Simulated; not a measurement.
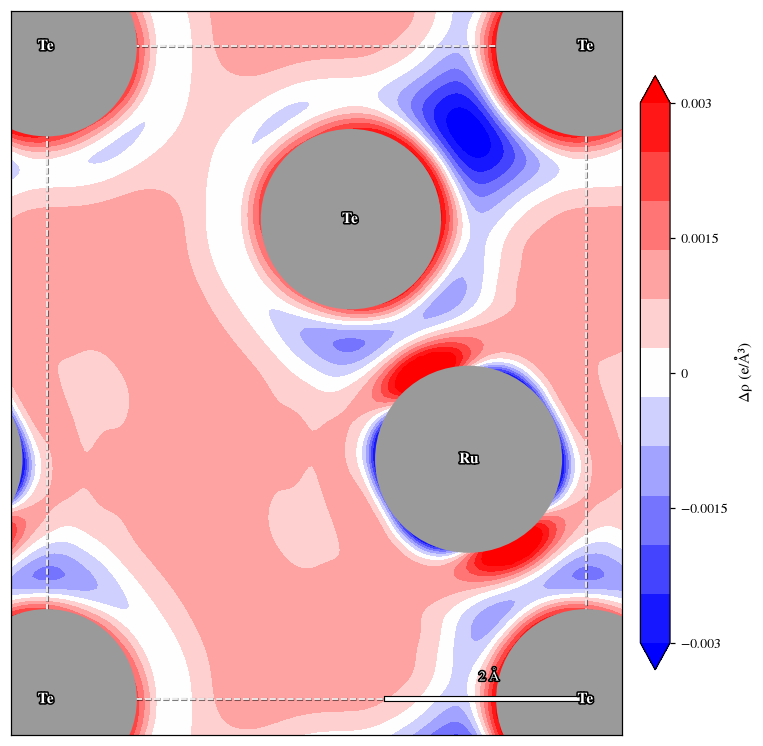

Te2Ru: difference of two self-consistent densities at the same geometry, ρ(PBEsol) − ρ(PBE), on the (001) plane of the conventional cell. Grey discs cover the cores, where the PAW densities can't be compared. Cores are masked to 0.9 Å (Te) and 0.9 Å (Ru).

Space group Pnnm. Spin-orbit coupling, left out here, splits and shifts the levels of such heavy elements, by tenths of an eV up to several eV.

Both runs: unnamed code, scalar-relativistic, plane waves and PAW, same cutoff, k-points and PAW files (made with PBE).

What differs between the two levels of theory?

Against PBE, and outside the masked cores, the largest gain lies at the edge of the masked core of Ru, and the largest loss, 0.003 e/Å³, lies 1.4 Å from a tellurium nucleus.
Bader charges are Te +0.07 and Ru −0.14 e with PBE and Te +0.08 and Ru −0.17 e with PBEsol.
At this volume the pressure is 4 GPa with PBE and −1 GPa with PBEsol.
The gap on the mesh is 0.30 eV with PBE and 0.26 eV with PBEsol.

Run times: 44 s (PBEsol) and 47 s (base cell), on 2 threads of Intel(R) Xeon(R) Platinum 8259CL CPU @ 2.50GHz (Skylake/Cascade Lake), with other jobs on the host.
